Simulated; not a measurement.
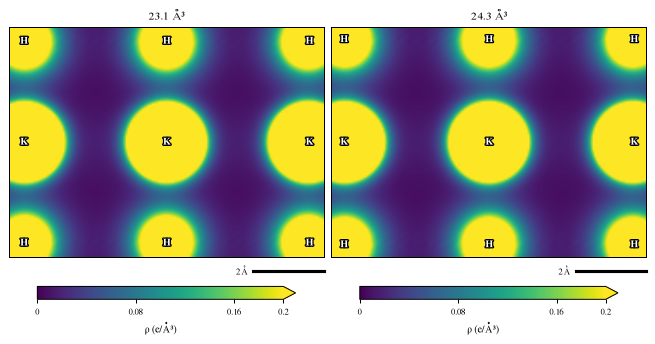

KH. The valence charge density (pseudo) of cells scaled evenly to different volumes (given per atom above each panel), on the (11̄0) plane of each (indices in the axes of the cell below), at one length scale and on one colour scale.

Level of theory: DFT, PBE, PAW with the program's default frozen-core files, scalar-relativistic.

In a PAW calculation such maps are meaningful between the atoms, not at the nuclei.

The largest cell:

```cif
data_structure
_symmetry_space_group_name_H-M 'P 1'
_symmetry_Int_Tables_number 1
_cell_length_a 4.0966
_cell_length_b 4.0966
_cell_length_c 4.0966
_cell_angle_alpha 60.000
_cell_angle_beta 60.000
_cell_angle_gamma 60.000
_cell_volume 48.61
loop_
_atom_site_label
_atom_site_type_symbol
_atom_site_fract_x
_atom_site_fract_y
_atom_site_fract_z
_atom_site_occupancy
K1 K 0.00000 0.00000 0.00000 1
H1 H 0.50000 0.50000 0.50000 1
```

| volume (Å³/atom) | K–H contact in the plane (Å) | ρ at its midpoint (e/Å³) | pressure (GPa) | gap on the mesh (eV) | 
| --- | --- | --- | --- | --- |
| 23.15 | 2.850 | 0.075 | 0.0 | 3.68 | 
| 23.73 | 2.874 | ? | ? | ? | 
| 24.31 | 2.897 | 0.068 | −0.6 | 3.65 | 

**What values belong in the row with question marks?**

Over the known rows ln ρ falls by 2.08 per Å of K–H distance (the line through the two), which gives 0.071 e/Å³ at 2.874 Å; the calculation gives 0.072 e/Å³. For the pressure, a straight line in volume between the neighbouring rows gives −0.3 GPa; the calculation gives −0.3. For the gap on the mesh, a straight line in volume between the neighbouring rows gives 3.67 eV; the calculation gives 3.67.

Cost: 3 timed runs behind this (inputs of 2 atoms) needed 0.93 to 4.5 s of wall time each, on one thread of Intel Xeon 6975P-C (Granite Rapids). Launch command: `dft run input.yaml --threads 1 --pin off --max-ram 2048MiB --backend cpu --events-out ev --progress --plain --runs-dir out`. The hosts were shared, and the program was a development build.
